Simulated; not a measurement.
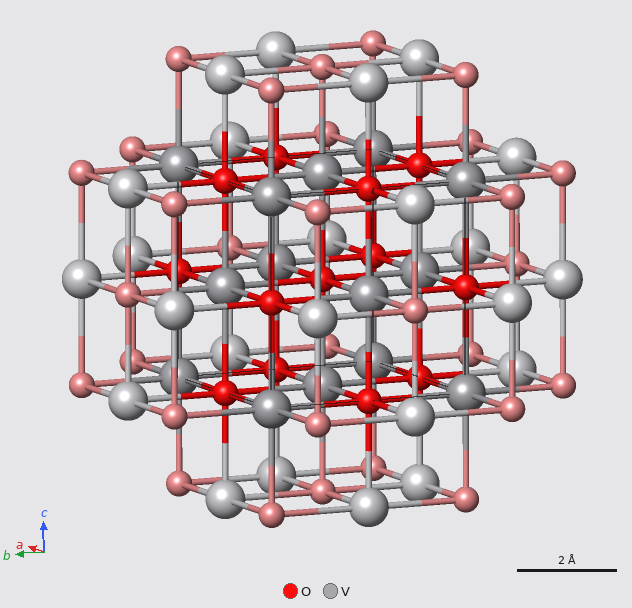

Ball-and-stick drawing of the structure, looking from a general direction. The frame is the drawn cell (a repeat of the simulation cell); atoms at its boundary are shown with their periodic copies. The first bonded neighbours in the surrounding cells are also shown, in fainter colours.

What structure is drawn here?

- The structure is one of VO.
- Strictly the space group is R-3m (No. 166, within 0.01 Å). It is a distorted form of a face-centred cubic structure, space group Fm-3m (No. 225) within 0.25 Å: rock salt (NaCl type).
- One cell contains 4 V, 4 O, 8 atoms in all.
- O is linked to six V in an octahedral arrangement at about 2.2 Å. Each V has six O in an octahedral arrangement at about 2.2 Å. Some metal-metal contacts may not be counted.
- The bonds build a three-dimensional framework.

Provenance: a structure listed in the Materials Project. Earlier steps of the study may have refined or changed the cell and positions. It went into a calculation with the program.

At this level of theory the cell isn't at rest (stretched, at -13 GPa), so its distances can differ from those at equilibrium, the more so the softer the solid.

The PBE single point behind this (2 atoms in its input) took 4.5 s of wall time on one thread of Arm Neoverse N1, with a peak memory of 0.27 GiB. Command: `dft run input.yaml --threads 1 --pin off --max-ram 2048MiB --backend cpu --events-out ev --progress --plain --runs-dir out`. The host was shared, and the program was a development build.
